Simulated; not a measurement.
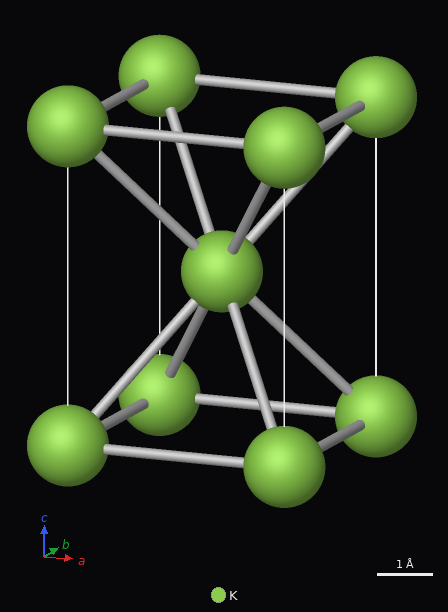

The starting point is a symmetric starting cell of K (made from another compound by putting K in place of Na). A ball-and-stick model of the conventional cell (2 times the calculation's cell), seen slightly off an axis. Lengths and directions refer to the drawn axes.

These are results of an electronic-structure code, DFT PBEsol, scalar-relativistic, plane waves, PAW, not measurements. (plane-wave cutoff 420 eV; k-point mesh 14 × 14 × 14; occupations gaussian; smearing width 0.1 eV; no spin polarisation)

The variant: All lengths are scaled by +1.3 % (volume +4.0 %), the atoms keeping their fractional coordinates. No relaxation follows. The starting cell wasn't computed here and needn't be at equilibrium, so the pressure needn't be due to the change alone.

The input:
```yaml
crystal:
  lattice:
    - [-2.1690376022, 2.1690376022, 3.0293805583]
    - [2.1690376022, -2.1690376022, 3.0293805583]
    - [2.1690376022, 2.1690376022, -3.0293805583]
  atoms:
    - { symbol: K, position: [0.0, 0.0, 0.0] }
basis:
  ecutwfc: 420
kpoints:
  mp_grid: { grid: [14, 14, 14] }
hamiltonian:
  xc: pbesol
scf:
  occupations: { method: gaussian, width: 0.1 }
output:
  forces: true
  stress: true
  eigenvalues: true
```

Predict the response.

Answer. Some distances before and after: K–K 4.282 → 4.338 Å, K–K 4.255 → 4.311 Å. The space group stays I4/mmm (No. 139). The pressure is 1.2 GPa (not all of it need come from the change, since the unchanged cell can be under pressure at this level too). All forces vanish by symmetry.

Timing: the PBEsol single point behind this took 2.9 s (wall time) on one thread (processor not recorded). The program was a development build.
